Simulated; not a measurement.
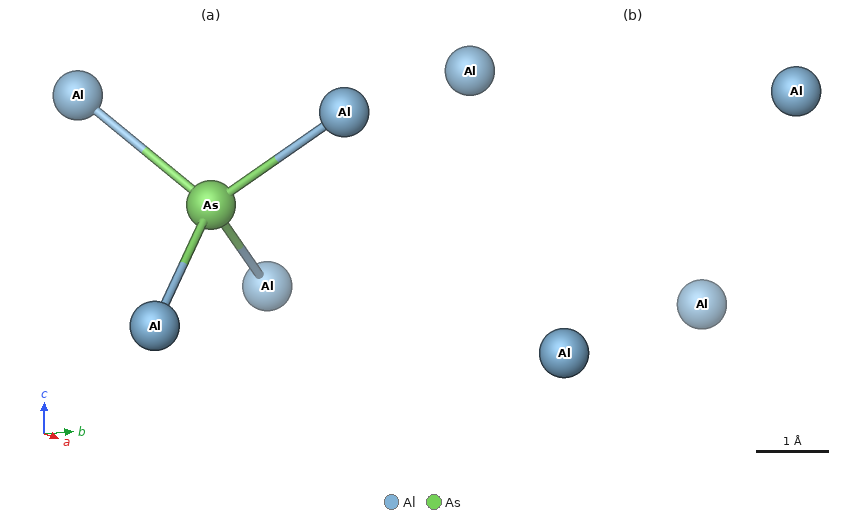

Left: perfect AlAs. Right: the same region with one point defect, after relaxing the atoms in a supercell of 32 sites. The picture is a ball-and-stick view of the atoms within 3.8 Å of one point, seen slightly off an axis.

Theory: DFT PBE, scalar-relativistic, plane waves, PAW. (plane-wave cutoff 420 eV; k-point mesh 2 × 2 × 2; occupations gaussian; smearing width 0.01 eV; mesh shifted by (0.5, 0.5, 0.5); no spin polarisation) The cell is small and the k-mesh coarse, so the numbers are rough. A uniform background neutralises the charged cell. The axes drawn are those of the host's conventional cell.

Question: What kind of defect was made?

Answer: An arsenic atom is taken out (a vacancy).

The charge state of the cell is +3.

Question: What does the relaxation do around it?

Answer: Around the empty As site the host had 4 Al at 2.48 Å; after relaxation the nearest atoms are 4 Al at 3.04 Å. Of the host's atoms, an aluminium atom moves furthest from its site, by 0.56 Å.

Wall times, where recorded: PBE single point (32 atoms), 13 s on 4 threads of Arm Neoverse V1; PBE relaxation (31 atoms), 54 s on 4 threads (processor not recorded). Each time covers all that its run computed. Some machines were shared, and the program was a development build.
